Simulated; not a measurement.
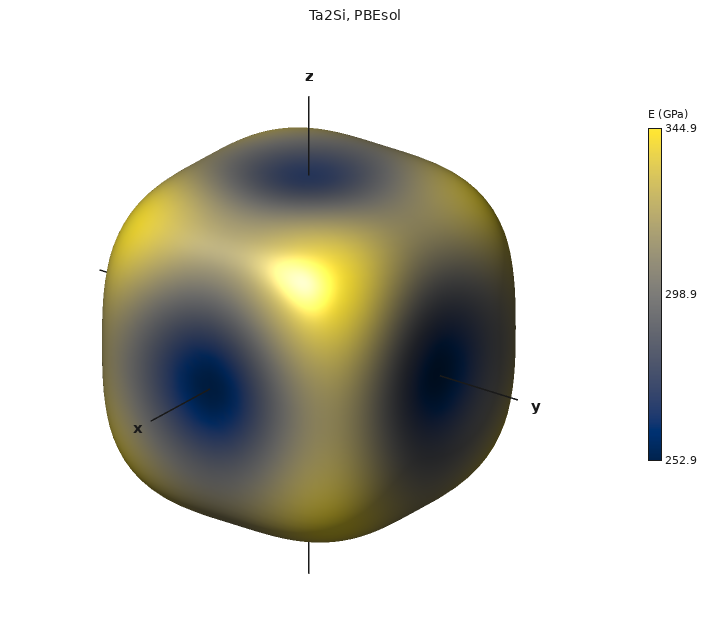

Calculation: elastic stress-strain coefficients at zero temperature from small strains of the given cell, Voigt order xx yy zz yz xz xy, Cartesian axes of the cell vectors; plane waves with PAW datasets, Γ-centred k mesh. Level: PBEsol, no spin polarisation.

wave cutoff 420 eV; k mesh 10×10×10; occupations Fermi–Dirac; smearing width 0.15 eV; ions relaxed; strain amplitude 0.005.

Starting cell:
```yaml
crystal:
  lattice:
    - [-3.06900, 3.06900, 2.52024]
    - [3.06900, -3.06900, 2.52024]
    - [3.06900, 3.06900, -2.52024]
  atoms:
    - { symbol: Ta, position: [0.66258, 0.83742, 0.50000] }
    - { symbol: Ta, position: [0.83742, 0.33742, 0.17484] }
    - { symbol: Ta, position: [0.33742, 0.16258, 0.50000] }
    - { symbol: Ta, position: [0.16258, 0.66258, 0.82516] }
    - { symbol: Si, position: [0.25000, 0.25000, 0.00000] }
    - { symbol: Si, position: [0.75000, 0.75000, 0.00000] }
```

Young's modulus as a surface whose radius and colour give its value in each direction for Ta₂Si, space group I4/mcm (No. 140).

Over all directions E runs from 253 to 345 GPa, a ratio of 1.36. E is 253 GPa along x, 253 GPa along y and 269 GPa along z, and 345 GPa along the body diagonal x + y + z. The Hill averages are K = 227 GPa and G = 121 GPa, Poisson's ratio 0.27; K/G = 1.88.

Keep in mind: metal sensitive to the k mesh.

A run of the PBEsol elastic-constant calculation behind this (6 atoms in its input) needed 17 min on 2 threads of AMD EPYC (Zen 3), with a peak memory of 1.1 GiB. The command was `dft run input.yaml --threads 2 --pin off --max-ram 7168MiB --backend cpu --events-out ev --progress --plain --runs-dir out`. The host was shared, and the program was a development build.
